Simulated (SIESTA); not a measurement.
# A series of single points on Sb

System: Sb (P2₁/m, 4 atoms in the cell).
Method: Kohn-Sham DFT of a periodic cell, PBEsol, PseudoDojo 0.4 standard, converted to PSML, no spin polarisation (SIESTA 5.4.2).

The 7 runs differ only in the geometry, by an even scaling of the cell at fixed fractional positions. The structure derives from a Materials Project entry.

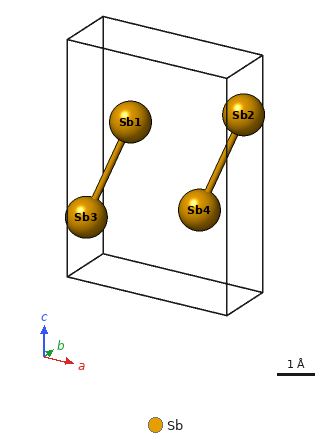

Figure 1. The structure of run 4 (ball-and-stick view of the cell of the calculation, seen slightly off an axis; atoms are numbered from 1 in the order of the input). An atom can appear more than once, as a periodic image.

**Input of run 4**
```
SystemName                      Sb
SystemLabel                     Sb
NumberOfSpecies                 1
NumberOfAtoms                   4
%block ChemicalSpeciesLabel
  1  51 Sb
%endblock ChemicalSpeciesLabel

LatticeConstant                 1.0 Ang
%block LatticeVectors
     4.5277000000     0.0000000000     0.0000000000
     0.0000000000     4.4211000000     0.0000000000
    -1.3205190000     0.0000000000     6.3643480000
%endblock LatticeVectors
AtomicCoordinatesFormat         Fractional
%block AtomicCoordinatesAndAtomicSpecies
     0.3399300000     0.2500000000     0.6836700000  1  Sb
     0.9366380000     0.7500000000     0.7627580000  1  Sb
     0.0633620000     0.2500000000     0.2372420000  1  Sb
     0.6600700000     0.7500000000     0.3163300000  1  Sb
%endblock AtomicCoordinatesAndAtomicSpecies

%block kgrid.MonkhorstPack
    6   0   0  0.0
    0   6   0  0.0
    0   0   4  0.0
%endblock kgrid.MonkhorstPack
XC.Functional                   GGA
XC.Authors                      PBEsol
PAO.BasisSize                   DZP
PAO.EnergyShift                 0.003 Ry
Mesh.Cutoff                     500 Ry
OccupationFunction              FD
ElectronicTemperature           0.05 eV
MaxSCFIterations                120
SCF.MustConverge                false
SCF.Mixer.Method                Pulay
SCF.Mixer.Weight                0.25
SCF.Mixer.History               8
SCF.DM.Tolerance                5.0e-05
SCF.H.Tolerance                 1.0e-03 eV
WriteForces                     true
Charge.Mulliken                 end
Charge.Hirshfeld                end
Charge.Voronoi                  end
SaveRho                         true
SaveElectrostaticPotential      true
%block PAO.Basis
  Sb 4
  n=5 0 2
    5.972 0.000
  n=5 1 2
    7.842 0.000
  n=4 2 2
    3.490 0.000
  n=5 2 1
    7.842
%endblock PAO.Basis
```

Command:
```bash
siesta Sb.fdf > Sb.out 2>&1
```

Run 2 has the same physical settings and fractional positions; its lattice vectors (Å) are:
```
   4.466507    0.000000    0.000000
   0.000000    4.361348    0.000000
  -1.302672    0.000000    6.278333
```

**Results, with one run withheld**

```csv
run,volume per atom (Å³),"free energy per atom, from the lowest run given (meV)",pressure (GPa)
1,29.938,6.82,2.11
2,30.575,?,?
3,31.212,0.00,−0.29
4,31.849,3.23,−1.31
5,32.486,10.47,−2.24
6,33.123,21.10,−3.02
7,33.760,34.66,−3.78
```

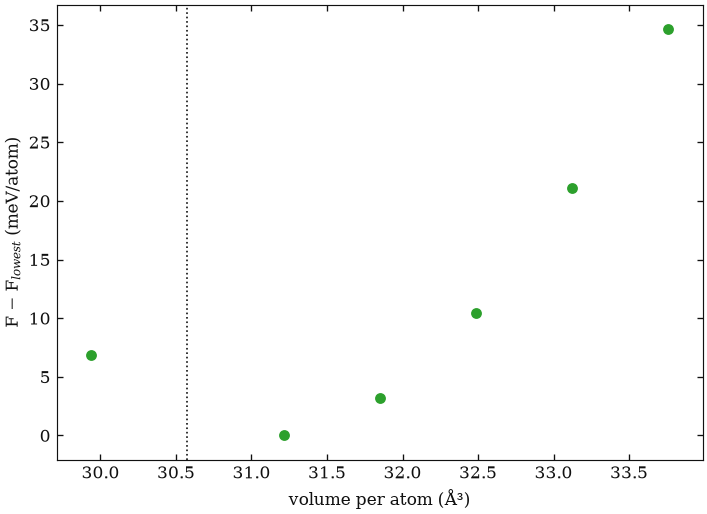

Figure 2. Free energy per atom of the runs given; the dotted line marks run 2.

Estimate the energy of run 2 from the others.

A cubic polynomial in V^(−2/3) (the Birch–Murnaghan form), fitted to the 6 runs given, misses them by at most 0.06 meV per atom. With x = V^(−2/3) − 0.09917 Å⁻², it reads F = 4.8657 − 4828.6 x + 1.1355e+06 x² + 4.6424e+06 x³ (meV per atom). At run 2 it gives 0.95 meV per atom, and the run itself gives 1.02. The slope of the fit gives a pressure −dF/dV of 0.84 GPa there, and the run prints 0.85 GPa. The fit has its minimum at 31.030 Å³ per atom, where V d²F/dV² gives 54.8 GPa. Cell shape and fractional positions are held, so this is the stiffness under even scaling; the relaxed bulk modulus wasn't computed.

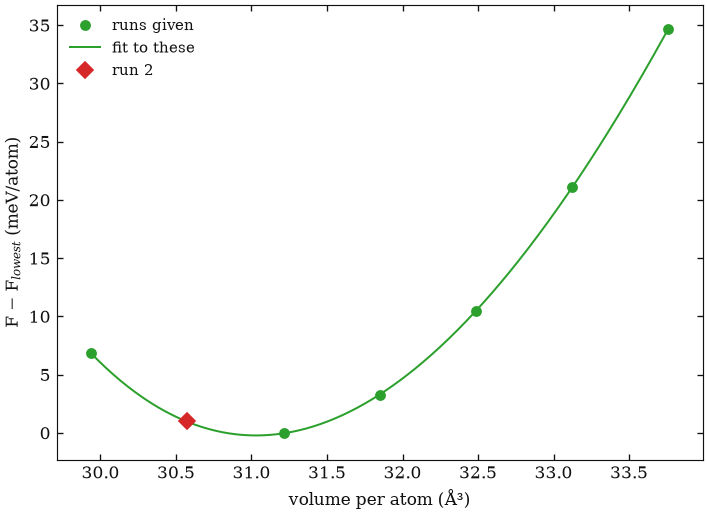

Figure 3. The fit and the withheld run.

**Some lines of the output (run 2)**
```
[...]
outcell: Cell volume (Ang**3)        :    122.3019
stepf: Fermi-Dirac step function
siesta: Etot    =     -9879.180270
siesta: FreeEng =     -9879.188335
        iscf     Eharris(eV)        E_KS(eV)     FreeEng(eV)     dDmax    Ef(eV) dHmax(eV)
siesta: E_KS(eV) =            -9879.3064
siesta: E_KS - E_eggbox =     -9879.3064
siesta: Etot    =     -9879.306362
siesta: FreeEng =     -9879.315332
siesta:         Fermi =      -4.138600
siesta: Cell volume =        122.301880 Ang**3
    Orbital volume contribution        =           4.480160 eV
```

Notes: Points of doubt noted for this run: mulliken charges of long orbitals. With a small basis of atomic orbitals these values can differ much from converged plane-wave results.

Time and hardware: 7 timed runs behind this (PBEsol single point; inputs of 4 atoms) took 38 to 41 s of wall time each (median 40 s), on one thread of Arm Neoverse V2. Launch command of the longest: `siesta < Sb.fdf > Sb.out 2>&1`. The hosts were shared with other jobs.
